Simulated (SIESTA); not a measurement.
**Al2O3: 7 runs along one coordinate**

System: Al2O3 (Pnnm, 10 atoms in the cell).
Method: Kohn-Sham DFT of a periodic cell, LDA, PseudoDojo 0.4 standard, converted to PSML, no spin polarisation (SIESTA 5.4.2).

The 7 runs differ only in the geometry, by an even scaling of the cell at fixed fractional positions. The structure derives from a Materials Project entry.

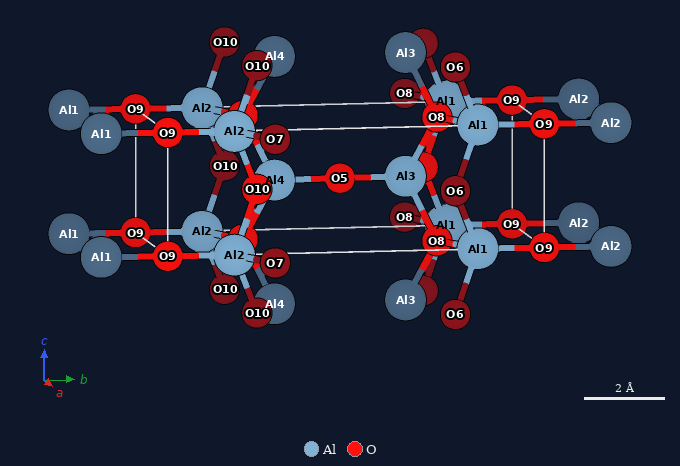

Figure 1. The structure of run 4 (ball-and-stick view of the cell of the calculation, seen slightly off an axis; neighbours outside the cell are drawn fainter; atoms are numbered from 1 in the order of the input). An atom can appear more than once, as a periodic image.

## Input of run 4
```
SystemName                      Al2O3
SystemLabel                     Al2O3
NumberOfSpecies                 2
NumberOfAtoms                   10
%block ChemicalSpeciesLabel
  1  13 Al
  2   8 O
%endblock ChemicalSpeciesLabel

LatticeConstant                 1.0 Ang
%block LatticeVectors
     4.6137770000     0.0000000000     0.0000000000
     0.0000000000     9.5632790000     0.0000000000
     0.0000000000     0.0000000000     3.1198620000
%endblock LatticeVectors
AtomicCoordinatesFormat         Fractional
%block AtomicCoordinatesAndAtomicSpecies
     0.9829750000     0.8245730000     0.0000000000  1  Al
     0.0170250000     0.1754270000     0.0000000000  1  Al
     0.4829750000     0.6754270000     0.5000000000  1  Al
     0.5170250000     0.3245730000     0.5000000000  1  Al
     0.5000000000     0.5000000000     0.5000000000  2  O
     0.1236350000     0.7530500000     0.5000000000  2  O
     0.3763650000     0.2530500000     0.0000000000  2  O
     0.6236350000     0.7469500000     0.0000000000  2  O
     0.0000000000     0.0000000000     0.0000000000  2  O
     0.8763650000     0.2469500000     0.5000000000  2  O
%endblock AtomicCoordinatesAndAtomicSpecies

%block kgrid.MonkhorstPack
    4   0   0  0.0
    0   2   0  0.0
    0   0   7  0.0
%endblock kgrid.MonkhorstPack
XC.Functional                   LDA
XC.Authors                      PW92
PAO.BasisSize                   DZP
PAO.EnergyShift                 0.003 Ry
Mesh.Cutoff                     800 Ry
OccupationFunction              FD
ElectronicTemperature           0.05 eV
MaxSCFIterations                120
SCF.MustConverge                false
SCF.Mixer.Method                Pulay
SCF.Mixer.Weight                0.25
SCF.Mixer.History               8
SCF.DM.Tolerance                5.0e-05
SCF.H.Tolerance                 1.0e-03 eV
WriteForces                     true
Charge.Mulliken                 end
```

Command:
```bash
siesta Al2O3.fdf > Al2O3.out 2>&1
```

Run 6 differs from it as follows:
```diff
-     4.6137770000     0.0000000000     0.0000000000
-     0.0000000000     9.5632790000     0.0000000000
-     0.0000000000     0.0000000000     3.1198620000
+     4.6744915547     0.0000000000     0.0000000000
+     0.0000000000     9.6891260502     0.0000000000
+     0.0000000000     0.0000000000     3.1609175239
```

## Results, with one run withheld

| run | volume per atom (Å³) | free energy per atom, from the lowest run given (meV) | pressure (GPa) | gap on the mesh (eV) |
| --- | --- | --- | --- | --- |
| 1 | 12.940 | 3.82 | 3.92 | 3.81 |
| 2 | 13.215 | 0.00 | 0.60 | 3.67 |
| 3 | 13.490 | 1.59 | −2.39 | 3.54 |
| 4 | 13.766 | 8.06 | −5.08 | 3.40 |
| 5 | 14.041 | 18.92 | −7.49 | 3.27 |
| 6 | 14.316 | ? | ? | ? |
| 7 | 14.592 | 52.03 | −11.62 | 3.00 |

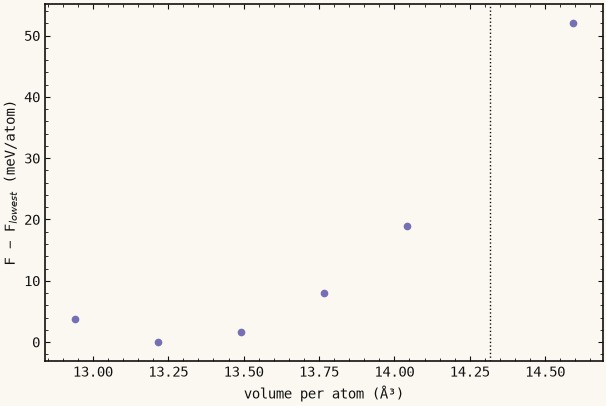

Figure 2. Free energy per atom of the runs given; the dotted line marks run 6.

Fit the runs given and predict run 6.

A cubic polynomial in V^(−2/3) (the Birch–Murnaghan form), fitted to the 6 runs given, misses them by at most 0.01 meV per atom. With x = V^(−2/3) − 0.17503 Å⁻², it reads F = 4.9401 − 2959.3 x + 4.3348e+05 x² + 2.441e+05 x³ (meV per atom). At run 6 it gives 33.67 meV per atom, and the run itself gives 33.70. The slope of the fit gives a pressure −dF/dV of −9.66 GPa there, and the run prints −9.67 GPa. The fit has its minimum at 13.267 Å³ per atom, where V d²F/dV² gives 149 GPa. Cell shape and fractional positions are held, so this is the stiffness under even scaling; the relaxed bulk modulus wasn't computed. The gap on the mesh goes, without turning, from 3.81 eV in run 1 to 3.00 eV in run 7; run 6 has 3.13 eV. These are gaps of this functional on this mesh, which can miss the band edges; they aren't the measured gap.

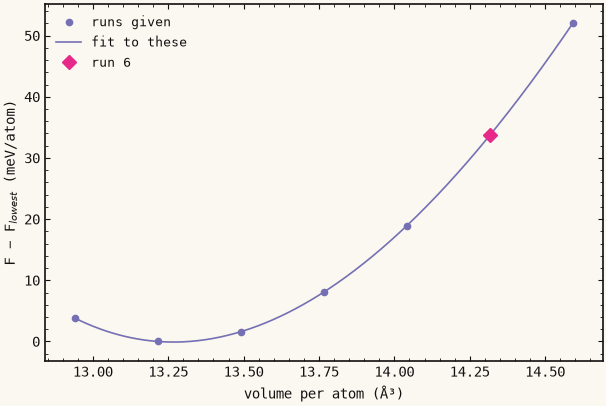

Figure 3. The fit and the withheld run.

## Some lines of the output (run 6)
```
[...]
outcell: Cell volume (Ang**3)        :    143.1634
stepf: Fermi-Dirac step function
siesta: Etot    =     -2952.142089
siesta: FreeEng =     -2952.142089
        iscf     Eharris(eV)        E_KS(eV)     FreeEng(eV)     dDmax    Ef(eV) dHmax(eV)
siesta: E_KS(eV) =            -2965.8379
siesta: E_KS - E_eggbox =     -2965.8379
siesta: Etot    =     -2965.837943
siesta: FreeEng =     -2965.837943
siesta:         Fermi =      -6.567309
siesta: Cell volume =        143.163448 Ang**3
    Orbital volume contribution        =           8.990350 eV
```

Notes: Points of doubt noted for this run: mulliken charges of long orbitals. With a small basis of atomic orbitals these values can differ much from converged plane-wave results.

Cost: 6 of the runs behind this (LDA single point; inputs of 10 atoms) took 3.5 to 4.5 min of wall time each (median 3.7 min), on one thread of Arm Neoverse V2. Launch command of the longest: `siesta < Al2O3.fdf > Al2O3.out 2>&1`. The hosts were shared with other jobs.
